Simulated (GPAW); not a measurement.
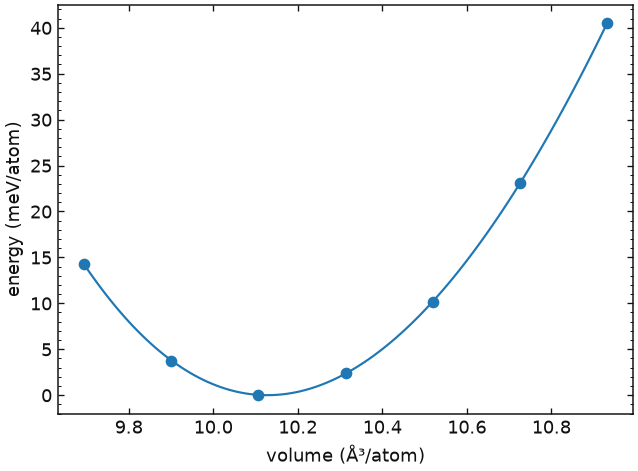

The figure shows the energy against volume.

Calculation (GPAW 26.7.0): PAW DFT in plane waves, on a grid or in atomic orbitals, no spin polarisation; energies at scaled volumes of the given cell, shape and fractions fixed, counted from the fit's minimum, third-order Birch-Murnaghan fit. Level: LDA.

For which of these solids was it computed?
A. Ir, Fm-3m (No. 225)
B. SiC, P6_3mc (No. 186)
C. InAs, F-43m (No. 216)

Answer. B, SiC: energy from 0.04 meV/atom to 40.49 meV/atom, V0 10.13 Å³/atom, B0 229 GPa. The others give: Ir, energy from −0.01 meV/atom to 72.94 meV/atom, V0 14.06 Å³/atom, B0 408 GPa; InAs, energy from 0.25 meV/atom to 20.80 meV/atom, V0 27.3 Å³/atom, B0 60.7 GPa.

For SiC, limits of the calculation: coarse k mesh; outside data set cut short; the atomic fractions, and in a volume scan the shape, are frozen while scaling, which makes layered, chain and framework solids too stiff.

Time and hardware: 3 timed runs behind this (LDA equation of state) needed 57 s to 7.8 min of wall time each, on one thread of Arm Neoverse V1. The hosts were shared with other jobs.
